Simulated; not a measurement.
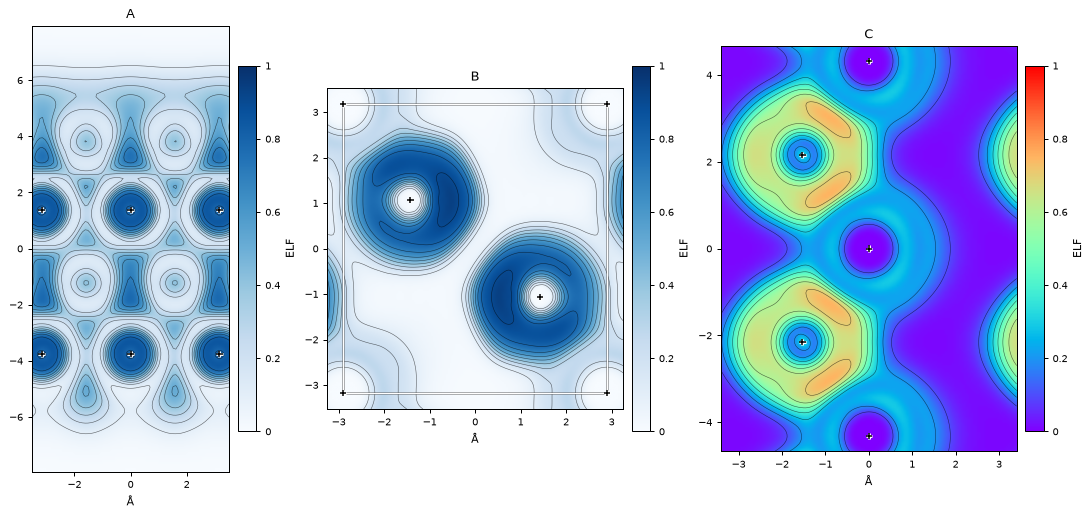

The electron localisation function of 3 systems, each on a plane through atoms (crosses mark nuclei in the plane).

The calculation used DFT PBE+D3(BJ), scalar-relativistic, plane waves, PAW.

System 1: SnS2, the (110) plane of the conventional cell. Space group P-3m1.

```
CELL_PARAMETERS angstrom
3.66974 0.00000 0.00000
-1.83487 3.17809 0.00000
0.00000 0.00000 5.79992
ATOMIC_POSITIONS crystal
Sn 0.00000 0.00000 0.00000
S 0.66667 0.33333 0.25486
S 0.33333 0.66667 0.74514
```

System 2: Hf (slab), the (100) plane of the calculation cell, a cut from vacuum to vacuum. Relaxed with some atoms held in place (force components of up to 0.6 eV/Å remain on those).

```xyz
16
Lattice="6.3397 0.0000 0.0000 -3.1698 5.4903 0.0000 0.0000 0.0000 23.5295" Properties=species:S:1:pos:R:3 pbc="T T T"
Hf    1.5849    0.9151    8.0000
Hf    0.0000    3.6602    8.0000
Hf    4.7547    0.9151    8.0000
Hf    3.1698    3.6602    8.0000
Hf    0.0000    1.8301   10.5099
Hf   -1.5849    4.5753   10.5099
Hf    3.1699    1.8301   10.5099
Hf    1.5850    4.5753   10.5099
Hf    1.5849    0.9151   13.1118
Hf    0.0000    3.6602   13.1118
Hf    4.7547    0.9151   13.1118
Hf    3.1698    3.6602   13.1118
Hf    0.0000    1.8301   15.4940
Hf   -1.5849    4.5753   15.4940
Hf    3.1699    1.8301   15.4940
Hf    1.5850    4.5753   15.4940
```

System 3: InAs, the (011) plane of the conventional cell. Space group F-43m.

Question: Which map belongs to which system?

Answer: Panel A is system 2, Hf: the plane holds Hf. Hf–Hf (3.17 Å): the ELF is about 0.30 at the midpoint: no shared electron pair shows on this line. Panel B is system 1, SnS2: the plane holds Sn and S. Sn–S (2.58 Å): the ELF peaks at about 0.85 in the valence shell of S, 0.8 Å from its nucleus, and is about 0.55 at the midpoint. Panel C is system 3, InAs: the plane holds In and As. In–As (2.65 Å): the ELF peaks at about 0.75 between the atoms.

Wall-clock times: PBE+D3(BJ) cell relaxation (2 runs, 2 to 3 atoms), 4.5 to 21 s each on 2 to 8 threads; PBE+D3(BJ) relaxation (16 atoms), 2.1 min on 4 threads. They ran on Arm Neoverse V2 or Intel Xeon 6975P-C (Granite Rapids). Launch command of the longest: `dft run input.yaml --threads 4 --pin off --max-ram 12288MiB --backend cpu --events-out ev --progress --plain --runs-dir out`. This isn't a like-for-like benchmark. The hosts were shared with other jobs. The program was a development build.
